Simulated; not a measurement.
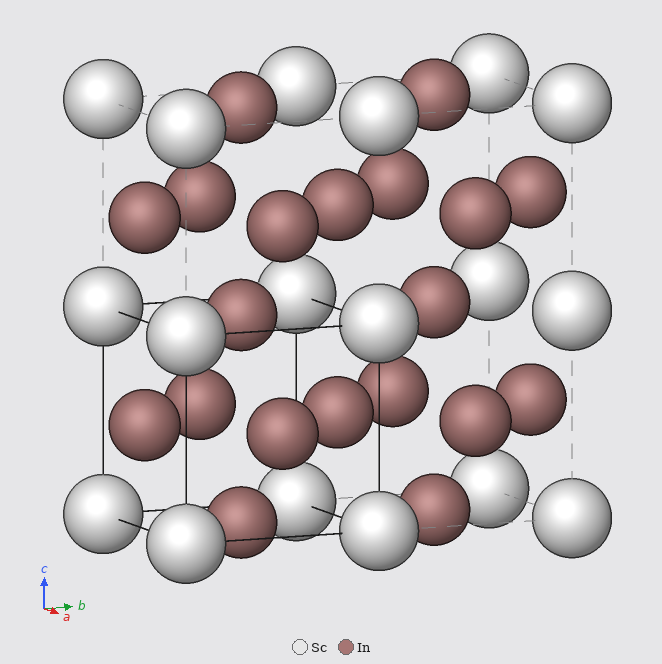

Spheres-only drawing of the structure, looking slightly off an axis. The picture spans 1×2×2 cells, one conventional unit cell being drawn with solid lines. Cell: a = 4.491 Å, b = 4.491 Å, c = 4.491 Å, α = 90.00°, β = 90.00°, γ = 90.00°.

- The material is ScIn$_{3}$.
- It belongs to space group Pm-3m (No. 221) and has a primitive cubic lattice.
- Type of structure: Cu₃Au (L1₂) type.
- With Z = 1, the cell contains 1 Sc, 3 In.
- Around each Sc lie twelve In in a cuboctahedral arrangement at about 3.2 Å. Each In atom has eight In and four Sc in a cuboctahedral arrangement (about 3.2 Å to In, 3.2 Å to Sc) around it.

It derives from a structure as deposited in the Crystallography Open Database. The cell was then strained or its atoms displaced on purpose. It went into a calculation with the program.

Timing: the PBE single point behind this (4 atoms in its input) needed 11 s (wall time) on one thread of Arm Neoverse V1, with a peak memory of 0.41 GiB. The host was shared, so the time is rough. The program was a development build.
